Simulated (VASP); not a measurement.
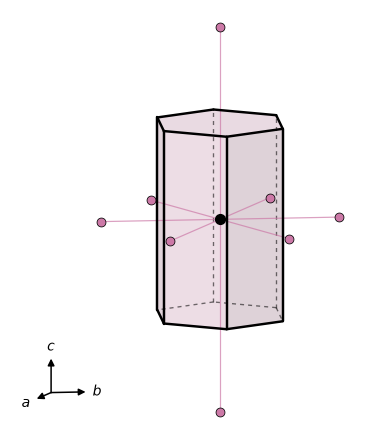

Crystal: GeI2, an entry of the Crystallography Open Database, as set up for an electronic-structure calculation. The Wigner–Seitz cell of the crystal's lattice, with lines to the lattice points that define its faces. Symmetry computed with spglib at a tolerance of 0.002 Å; standard conventional cell.

a = 4.130 Å, b = 4.130 Å, c = 6.790 Å, α = 90.00°, β = 90.00°, γ = 120.00°; lattice centring P.

Which of Fedorov's five parallelohedra is it?

A hexagonal prism: 8 faces (6 with 4 edges, 2 with 6 edges), 18 edges, 12 vertices. Its volume is that of the primitive cell, 100.3 Å³.

Which lattice vectors do the faces bisect?

```
example  length (Å)  faces  edges of each  area (Å²)
  a + b        4.13      6              4       16.2
      c        6.79      2              6       14.8
```

The PBE single point behind this (3 atoms in its input) took 48 s of wall time on one MPI rank of Intel Xeon Platinum 8559C (Emerald Rapids). Launch command: `mpirun -np 1 vasp_std > vasp.out`. The host was shared with other jobs.
